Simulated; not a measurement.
## ScHO₂: molecular dynamics (part 1 of 2)

ScHO₂ (Cmc2₁, 16 atoms in the cell), computed with DFT PBEsol, scalar-relativistic, plane waves, PAW, no spin polarisation.

The structure derives from a Materials Project entry. Some settings of this run were made unusual or wrong on purpose.

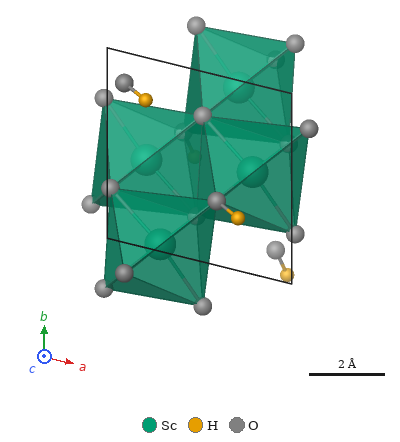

*The input geometry (polyhedral view of the cell of the calculation, along the c axis; polyhedra are completed across the faces of the cell).*

**The input**
```yaml
crystal:
  lattice:
    - [3.25713702, 0.0, -4.03634474]
    - [3.25713702, 0.0, 4.03634474]
    - [-1.62856851, -6.45357057, 0.0]
  atoms:
    - { symbol: Sc, position: [0.787317265, 0.537039735, 0.648714] }
    - { symbol: Sc, position: [0.287317265, 0.037039735, 0.648714] }
    - { symbol: Sc, position: [0.212960265, 0.462682735, 0.351286] }
    - { symbol: Sc, position: [0.712960265, 0.962682735, 0.351286] }
    - { symbol: H, position: [0.20847649, 0.7754454, 0.96784378] }
    - { symbol: H, position: [0.70847649, 0.2754454, 0.96784378] }
    - { symbol: H, position: [0.9745546, 0.04152351, 0.03215622] }
    - { symbol: H, position: [0.4745546, 0.54152351, 0.03215622] }
    - { symbol: O, position: [0.98288885, 0.73200983, 0.42979736] }
    - { symbol: O, position: [0.48288885, 0.23200983, 0.42979736] }
    - { symbol: O, position: [0.01799017, 0.26711115, 0.57020264] }
    - { symbol: O, position: [0.51799017, 0.76711115, 0.57020264] }
    - { symbol: O, position: [0.09297233, 0.83776098, 0.86146662] }
    - { symbol: O, position: [0.59297233, 0.33776098, 0.86146662] }
    - { symbol: O, position: [0.91223902, 0.15702767, 0.13853338] }
    - { symbol: O, position: [0.41223902, 0.65702767, 0.13853338] }
basis:
  ecutwfc: 420
kpoints:
  mp_grid: { grid: [2, 2, 2], shift: [0.5, 0.5, 0.5] }
hamiltonian:
  xc: pbesol
scf:
  occupations: { method: fermi_dirac, width: 0.02 }
  lower_state_search: "off"
  convergence: { dr2_threshold: 1.0e-07 }
output:
  forces: true
  stress: true
md:
  timestep: 2.0
  n_steps: 30
  ensemble: nvt_langevin
  temperature: 200.0
  initial_velocities: maxwell_boltzmann
  seed: 40175
  friction: 0.005
```

Run as:
```bash
dft run input.yaml --threads 4 --pin off --max-ram 5120MiB --backend cpu --events-out ev --progress --plain --runs-dir out
```

**Output**
```
Warning: md: disabling space-group detection — thermal motion breaks the input geometry's symmetry, so no spatial operation reduces the k-mesh or symmetrises the density; time reversal is kept, so that k and −k are solved as one point where they differ and the mesh holds both, and exact exchange and, on two spinor components, a DFT+U term hold to it where the run has them: on two components no moment then forms, and a state that bears one, which a typed moment (crystal.atoms[].spin; refused beside efield: under a hybrid functional) reaches, can lie lower, under hf by electronvolts; crystal.symmetry.detect: false (a key that needs symmetry detection or time reversal refuses this as the deck is read) with time_reversal: false beside it drops time reversal too
Warning: output.stress: scf.convergence.dr2_threshold = 1e-7 eV (the SCF's general default) is looser than the 1.6e-9 eV advised for a printed stress (1e-10 eV for each atom of the cell: 16). What an SCF threshold leaves in a stress goes as its square root, and in the free energy as the threshold itself, and one threshold admits the most on a small cell: of the crystals measured, under no hybrid functional and no lock of the moments, on runs that ended without the residual-converged pass, on stresses that held no estimate of that error, the worst erred by over 100 MPa in a component at 1e-7 eV an atom and by under 5 at 1e-10. Set scf.convergence.dr2_threshold to 1.6e-9 eV or tighter. The threshold is an SCF's pass mark: one that does not reach it within its budget of iterations ends unconverged, or closes short of it on a stop that the run arms, and scf.convergence.dr2_threshold's page says what that costs each kind of run
Engine: dft, aarch64-unknown-linux-gnu
Pseudopotentials: kind: paw
Pseudopotential: Sc, paw, valence charge 11, recommended cutoff 420 eV (normal), Sc.paw
Pseudopotential: H, paw, valence charge 1, recommended cutoff 420 eV (normal), H.paw
Pseudopotential: O, paw, valence charge 6, recommended cutoff 420 eV (normal), O.paw
Functional definition: PBEsol
  exchange = pbesol_x
  correlation = pbesol_c
Crystal: 16 atoms, lattice volume = 169.689 Å³
Basis set: ecut = 420 eV, 3301 PW (Γ), exchange–correlation on 72×72×90 points (8 copies of the dense FFT grid, shifted against one another)
Bands: 64, of which v1, the nominal top of the filled ones, is band 48 counted from 1 (47 counted from 0)
Symmetry: 1 space group operations
k-points: 4 of 8 (time reversal used)
Non-local potential: Sc, projectors of the file, l = 0: 3, l = 1: 2, l = 2: 3, l = 3: 1
Non-local potential: H, projectors of the file, l = 0: 2, l = 1: 1
Non-local potential: O, projectors of the file, l = 0: 2, l = 1: 2, l = 2: 1
PAW form: soft (Blöchl's): semilocal exchange-correlation on the pseudo side does not see the compensation charge
PAW frozen core: Sc, regenerated for the run's functional, and the local potential with it (the file was generated under x = pbe(κ = 0.804, μ = 0.2195149727645171), c = pbe(β = 0.06672455060314922))
PAW frozen core: O, regenerated for the run's functional, and the local potential with it (the file was generated under x = pbe(κ = 0.804, μ = 0.2195149727645171), c = pbe(β = 0.06672455060314922))
PAW one-centre angular grid: Sc, 590 points (default); XC on 64 Gauss nodes
PAW one-centre angular grid: H, 110 points (default); XC on 64 Gauss nodes
PAW one-centre angular grid: O, 110 points (default); XC on 64 Gauss nodes
Initial density: superposition of atomic densities (neutral atoms: chi_scale 0, normalization atom), corrected by the library's trained network
Initial wavefunctions: pseudopotential atomic-orbital guess
Functional: x = pbesol(κ = 0.804, μ = 0.12345679012345678), c = pbesol(β = 0.046)
SCF iter   1: F=—  HF=-13017.415306 eV  |F-HF|=—  |Δ(HF+E_count)|=         —  Δρ=1.37e-2  dr2=2.63e-1  ethr=1.77e-3  ⟨swp⟩=5.5  Hψ=978  notcnv=0  defer=10
preconditioner: auto → Resta (q_TF=auto, 2.481 Å⁻¹)  ε∞=3.5  [insulator: Δε(μ)=4.822 eV  Ē_g=17.028 eV  σ=0.020 eV  W_gap=1.00  n_scr=34 (ndim 8)  ℏωp=26.7 eV  f_vac=0.119  D(μ)=0.00/eV (n_scr^D=0)  ε∞_Penn≈3.5]
SCF iter   2: F=—  HF=-13017.353697 eV  |F-HF|=—  |Δ(HF+E_count)|=   6.16e-2  Δρ=4.95e-3  dr2=2.88e-2  ethr=2.74e-4  ⟨swp⟩=2.0  Hψ=424  notcnv=0  defer=48
SCF iter   3: F=—  HF=-13017.347911 eV  |F-HF|=—  |Δ(HF+E_count)|=   5.79e-3  Δρ=1.62e-3  dr2=3.51e-3  ethr=3.00e-5  ⟨swp⟩=2.2  Hψ=337  notcnv=0  defer=48
SCF iter   4: F=—  HF=-13017.347938 eV  |F-HF|=—  |Δ(HF+E_count)|=   2.72e-5  Δρ=6.35e-4  dr2=5.14e-4  ethr=3.65e-6  ⟨swp⟩=3.0  Hψ=426  notcnv=0  defer=48
SCF iter   5: F=—  HF=-13017.347992 eV  |F-HF|=—  |Δ(HF+E_count)|=   5.40e-5  Δρ=1.87e-4  dr2=6.58e-5  ethr=5.35e-7  ⟨swp⟩=2.0  Hψ=336  notcnv=0  defer=48
SCF iter   6: F=—  HF=-13017.348062 eV  |F-HF|=—  |Δ(HF+E_count)|=   6.96e-5  Δρ=5.08e-5  dr2=4.99e-6  ethr=6.85e-8  ⟨swp⟩=2.0  Hψ=302  notcnv=0  defer=48
SCF iter   7: F=—  HF=-13017.348069 eV  |F-HF|=—  |Δ(HF+E_count)|=   7.86e-6  Δρ=1.83e-5  dr2=4.78e-7  ethr=5.20e-9  ⟨swp⟩=2.0  Hψ=336  notcnv=0  defer=48
SCF iter   8: F=—  HF=-13017.348070 eV  |F-HF|=—  |Δ(HF+E_count)|=   3.10e-7  Δρ=1.10e-5  dr2=1.75e-7  ethr=1.04e-10  ⟨swp⟩=5.0  Hψ=825  notcnv=0
SCF iter   9: F=-13017.348070 eV  HF=-13017.348070 eV  |F-HF|=1.16e-8  |Δ(HF+E_count)|=   4.38e-9  Δρ=2.56e-6  dr2=9.38e-9  ethr=1.04e-10  ⟨swp⟩=4.0  Hψ=670  notcnv=0
SCF 1 converged in 9 iterations: F = -13017.348070 eV  dr2 = 9.38e-9
  greatest PAW one-centre occupation: 0.998 electrons in one spin orbital (limit 2), on the Sc atom at site 3 (counted from 0), in its partial waves of l = 0
md step     0: t =     0.00 fs  T =   187.5 K  F+E_penalty+E_count = -13017.34806974 eV  E_kin = 0.387780 eV  P_inst = -1.8006 GPa  (9 SCF iters)
Initial density: handed on by an earlier stage of this run
Initial wavefunctions: those handed on with the density
iter 1 solved again at ethr=2.25e-5 eV; its pass at ethr=3.10e-3 eV (dr2=2.16e-2 eV) is discarded
SCF iter   1: F=—  HF=-13017.258109 eV  |F-HF|=—  |Δ(HF+E_count)|=         —  Δρ=4.97e-3  dr2=2.25e-2  ethr=2.25e-5  ⟨swp⟩=7.2  Hψ=1155  notcnv=0  defer=2
preconditioner: auto → Resta (q_TF=auto, 2.481 Å⁻¹)  ε∞=3.4  [insulator: Δε(μ)=4.964 eV  Ē_g=17.110 eV  σ=0.020 eV  W_gap=1.00  n_scr=34 (ndim 8)  ℏωp=26.7 eV  f_vac=0.114  D(μ)=0.00/eV (n_scr^D=0)  ε∞_Penn≈3.4]
SCF iter   2: F=—  HF=-13017.254383 eV  |F-HF|=—  |Δ(HF+E_count)|=   3.73e-3  Δρ=2.20e-3  dr2=3.25e-3  ethr=2.25e-5  ⟨swp⟩=4.5  Hψ=465  notcnv=0  defer=12
SCF iter   3: F=—  HF=-13017.254175 eV  |F-HF|=—  |Δ(HF+E_count)|=   2.07e-4  Δρ=1.03e-3  dr2=7.95e-4  ethr=3.39e-6  ⟨swp⟩=2.5  Hψ=384  notcnv=0  defer=11
SCF iter   4: F=—  HF=-13017.254223 eV  |F-HF|=—  |Δ(HF+E_count)|=   4.74e-5  Δρ=1.61e-4  dr2=5.06e-5  ethr=8.29e-7  ⟨swp⟩=2.0  Hψ=365  notcnv=0  defer=11
SCF iter   5: F=—  HF=-13017.254238 eV  |F-HF|=—  |Δ(HF+E_count)|=   1.53e-5  Δρ=1.42e-4  dr2=3.24e-5  ethr=5.27e-8  ⟨swp⟩=2.0  Hψ=356  notcnv=0  defer=11
SCF iter   6: F=—  HF=-13017.254236 eV  |F-HF|=—  |Δ(HF+E_count)|=   2.01e-6  Δρ=3.44e-5  dr2=2.01e-6  ethr=3.37e-8  ⟨swp⟩=2.0  Hψ=356  notcnv=0  defer=11
SCF iter   7: F=—  HF=-13017.254237 eV  |F-HF|=—  |Δ(HF+E_count)|=   9.21e-7  Δρ=1.31e-5  dr2=3.02e-7  ethr=2.09e-9  ⟨swp⟩=2.0  Hψ=366  notcnv=0  defer=11
SCF iter   8: F=-13017.254237 eV  HF=-13017.254237 eV  |F-HF|=8.09e-9  |Δ(HF+E_count)|=   2.02e-7  Δρ=7.18e-6  dr2=7.69e-8  ethr=1.04e-10  ⟨swp⟩=5.0  Hψ=862  notcnv=0
SCF 2 converged in 8 iterations: F = -13017.254237 eV  dr2 = 7.69e-8
md step     1: t =     2.00 fs  T =   166.8 K  F+E_penalty+E_count = -13017.25423721 eV  E_kin = 0.344987 eV  P_inst = -1.4472 GPa  (8 SCF iters)
[... from here on the SCF iterations and repeated set-up lines of each step are left out, up to the last step ...]
SCF 3 converged in 8 iterations: F = -13017.286227 eV  dr2 = 6.09e-8
md step     2: t =     4.00 fs  T =   179.6 K  F+E_penalty+E_count = -13017.28622669 eV  E_kin = 0.371352 eV  P_inst = -3.1314 GPa  (8 SCF iters)
SCF 4 converged in 8 iterations: F = -13017.171928 eV  dr2 = 4.97e-8
md step     3: t =     6.00 fs  T =   138.2 K  F+E_penalty+E_count = -13017.17192824 eV  E_kin = 0.285774 eV  P_inst = -4.4567 GPa  (8 SCF iters)
SCF 5 converged in 7 iterations: F = -13017.106845 eV  dr2 = 6.73e-8
md step     4: t =     8.00 fs  T =    98.2 K  F+E_penalty+E_count = -13017.10684467 eV  E_kin = 0.203041 eV  P_inst = -4.3892 GPa  (7 SCF iters)
SCF 6 converged in 8 iterations: F = -13017.154588 eV  dr2 = 3.12e-8
md step     5: t =    10.00 fs  T =   108.8 K  F+E_penalty+E_count = -13017.15458841 eV  E_kin = 0.224921 eV  P_inst = -3.1669 GPa  (8 SCF iters)
SCF 7 converged in 7 iterations: F = -13017.077419 eV  dr2 = 3.48e-8
md step     6: t =    12.00 fs  T =    79.1 K  F+E_penalty+E_count = -13017.07741915 eV  E_kin = 0.163557 eV  P_inst = -1.7076 GPa  (7 SCF iters)
SCF 8 converged in 7 iterations: F = -13017.109354 eV  dr2 = 5.34e-8
md step     7: t =    14.00 fs  T =    97.6 K  F+E_penalty+E_count = -13017.10935406 eV  E_kin = 0.201794 eV  P_inst = -2.3224 GPa  (7 SCF iters)
SCF 9 converged in 8 iterations: F = -13017.133967 eV  dr2 = 1.31e-8
md step     8: t =    16.00 fs  T =   114.5 K  F+E_penalty+E_count = -13017.13396741 eV  E_kin = 0.236763 eV  P_inst = -3.9740 GPa  (8 SCF iters)
SCF 10 converged in 8 iterations: F = -13017.055130 eV  dr2 = 1.23e-8
md step     9: t =    18.00 fs  T =    79.9 K  F+E_penalty+E_count = -13017.05513001 eV  E_kin = 0.165166 eV  P_inst = -4.4957 GPa  (8 SCF iters)
SCF 11 converged in 7 iterations: F = -13017.096636 eV  dr2 = 9.24e-8
md step    10: t =    20.00 fs  T =    95.3 K  F+E_penalty+E_count = -13017.09663631 eV  E_kin = 0.197180 eV  P_inst = -3.7529 GPa  (7 SCF iters)
SCF 12 converged in 8 iterations: F = -13017.108670 eV  dr2 = 5.97e-8
md step    11: t =    22.00 fs  T =   103.5 K  F+E_penalty+E_count = -13017.10866976 eV  E_kin = 0.213980 eV  P_inst = -2.0098 GPa  (8 SCF iters)
SCF 13 converged in 8 iterations: F = -13016.992315 eV  dr2 = 1.78e-8
md step    12: t =    24.00 fs  T =    68.6 K  F+E_penalty+E_count = -13016.99231536 eV  E_kin = 0.141788 eV  P_inst = -1.0485 GPa  (8 SCF iters)
SCF 14 converged in 8 iterations: F = -13017.077221 eV  dr2 = 3.95e-8
md step    13: t =    26.00 fs  T =    95.5 K  F+E_penalty+E_count = -13017.07722073 eV  E_kin = 0.197517 eV  P_inst = -2.5074 GPa  (8 SCF iters)
SCF 15 converged in 7 iterations: F = -13016.998799 eV  dr2 = 7.54e-8
md step    14: t =    28.00 fs  T =    74.3 K  F+E_penalty+E_count = -13016.99879941 eV  E_kin = 0.153622 eV  P_inst = -3.6608 GPa  (7 SCF iters)
SCF 16 converged in 7 iterations: F = -13016.981518 eV  dr2 = 2.18e-8
md step    15: t =    30.00 fs  T =    69.3 K  F+E_penalty+E_count = -13016.98151805 eV  E_kin = 0.143304 eV  P_inst = -3.5117 GPa  (7 SCF iters)
SCF 17 converged in 8 iterations: F = -13017.059760 eV  dr2 = 3.38e-8
md step    16: t =    32.00 fs  T =   101.8 K  F+E_penalty+E_count = -13017.05976049 eV  E_kin = 0.210615 eV  P_inst = -2.1957 GPa  (8 SCF iters)
SCF 18 converged in 8 iterations: F = -13017.059293 eV  dr2 = 3.70e-8
md step    17: t =    34.00 fs  T =    97.4 K  F+E_penalty+E_count = -13017.05929250 eV  E_kin = 0.201497 eV  P_inst = -0.6649 GPa  (8 SCF iters)
SCF 19 converged in 8 iterations: F = -13017.033665 eV  dr2 = 5.20e-8
md step    18: t =    36.00 fs  T =    96.3 K  F+E_penalty+E_count = -13017.03366489 eV  E_kin = 0.199233 eV  P_inst = -0.7185 GPa  (8 SCF iters)
SCF 20 converged in 8 iterations: F = -13017.123035 eV  dr2 = 5.75e-8
md step    19: t =    38.00 fs  T =   128.5 K  F+E_penalty+E_count = -13017.12303466 eV  E_kin = 0.265795 eV  P_inst = -2.3411 GPa  (8 SCF iters)
SCF 21 converged in 8 iterations: F = -13017.071504 eV  dr2 = 5.75e-8
md step    20: t =    40.00 fs  T =   111.8 K  F+E_penalty+E_count = -13017.07150396 eV  E_kin = 0.231199 eV  P_inst = -2.9505 GPa  (8 SCF iters)
SCF 22 converged in 8 iterations: F = -13017.094165 eV  dr2 = 2.85e-8
md step    21: t =    42.00 fs  T =   112.1 K  F+E_penalty+E_count = -13017.09416492 eV  E_kin = 0.231924 eV  P_inst = -2.2466 GPa  (8 SCF iters)
SCF 23 converged in 8 iterations: F = -13017.159647 eV  dr2 = 1.93e-8
md step    22: t =    44.00 fs  T =   127.8 K  F+E_penalty+E_count = -13017.15964668 eV  E_kin = 0.264369 eV  P_inst = -0.9803 GPa  (8 SCF iters)
SCF 24 converged in 8 iterations: F = -13017.093499 eV  dr2 = 4.06e-8
md step    23: t =    46.00 fs  T =    98.8 K  F+E_penalty+E_count = -13017.09349912 eV  E_kin = 0.204314 eV  P_inst = -0.3774 GPa  (8 SCF iters)
SCF 25 converged in 8 iterations: F = -13017.163143 eV  dr2 = 4.54e-8
md step    24: t =    48.00 fs  T =   126.4 K  F+E_penalty+E_count = -13017.16314267 eV  E_kin = 0.261445 eV  P_inst = -1.6526 GPa  (8 SCF iters)
SCF 26 converged in 7 iterations: F = -13017.122590 eV  dr2 = 5.45e-8
md step    25: t =    50.00 fs  T =   121.8 K  F+E_penalty+E_count = -13017.12259041 eV  E_kin = 0.251943 eV  P_inst = -2.6340 GPa  (7 SCF iters)
SCF 27 converged in 7 iterations: F = -13017.088222 eV  dr2 = 2.99e-8
md step    26: t =    52.00 fs  T =   109.9 K  F+E_penalty+E_count = -13017.08822228 eV  E_kin = 0.227290 eV  P_inst = -2.3137 GPa  (7 SCF iters)
SCF 28 converged in 7 iterations: F = -13017.146285 eV  dr2 = 8.84e-8
md step    27: t =    54.00 fs  T =   130.3 K  F+E_penalty+E_count = -13017.14628503 eV  E_kin = 0.269573 eV  P_inst = -1.2551 GPa  (7 SCF iters)
SCF 29 converged in 7 iterations: F = -13017.069417 eV  dr2 = 8.26e-8
md step    28: t =    56.00 fs  T =   105.7 K  F+E_penalty+E_count = -13017.06941660 eV  E_kin = 0.218632 eV  P_inst = -0.3838 GPa  (7 SCF iters)
SCF 30 converged in 8 iterations: F = -13017.126614 eV  dr2 = 5.94e-8
md step    29: t =    58.00 fs  T =   121.6 K  F+E_penalty+E_count = -13017.12661401 eV  E_kin = 0.251484 eV  P_inst = -1.3827 GPa  (8 SCF iters)
iter 1 solved again at ethr=4.48e-5 eV; its pass at ethr=3.10e-3 eV (dr2=4.30e-2 eV) is discarded
```

Cost: the PBEsol dynamics run behind this (16 atoms in its input) needed 73 s (wall time) on 4 threads of Arm Neoverse N1, with a peak memory of 0.56 GiB. The host was shared, so the time is rough. The program was a development build.
